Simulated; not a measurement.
```xyz
8
Lattice="6.1843 0.0000 0.0000 0.0000 0.0000 -6.1843 0.0000 6.1843 0.0000" Properties=species:S:1:pos:R:3 pbc="T T T"
Hg    3.0922    0.0000   -3.0922
Hg    0.0000    3.0922   -3.0922
Hg    0.0000    0.0000    0.0000
Hg    3.0922    3.0922    0.0000
Se    4.6383    1.5461   -4.6383
Se    1.5461    4.6383   -4.6383
Se    1.5461    1.5461   -1.5461
Se    4.6383    4.6383   -1.5461
```

Space group F-43m; a cell that goes back to a database of computed crystals (as listed there, or changed since), not necessarily the ambient phase.

All numbers below come from DFT r2SCAN, scalar-relativistic, plane waves, PAW.

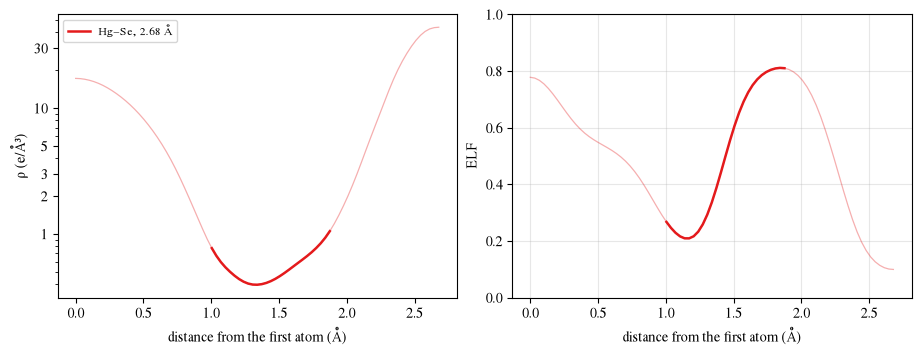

HgSe. Valence pseudo-density and ELF along straight lines between neighbouring atoms. Thin, pale parts lie inside the atomic spheres.

The density is the valence pseudo-density of a PAW calculation; it isn't the true density close to the nuclei.

> What can be read from the curves?

Hg–Se (2.68 Å): ρ is about 0.39 e/Å³ halfway; the ELF is about 0.35 at the midpoint and 0.20 at its lowest between the atoms.

Run time: the r2SCAN cell relaxation behind this (2 atoms in its input) took 88 s (wall time) on one thread of AMD EPYC 7571, with a peak memory of 0.62 GiB. The host was shared, so the time is rough. The program was a development build.
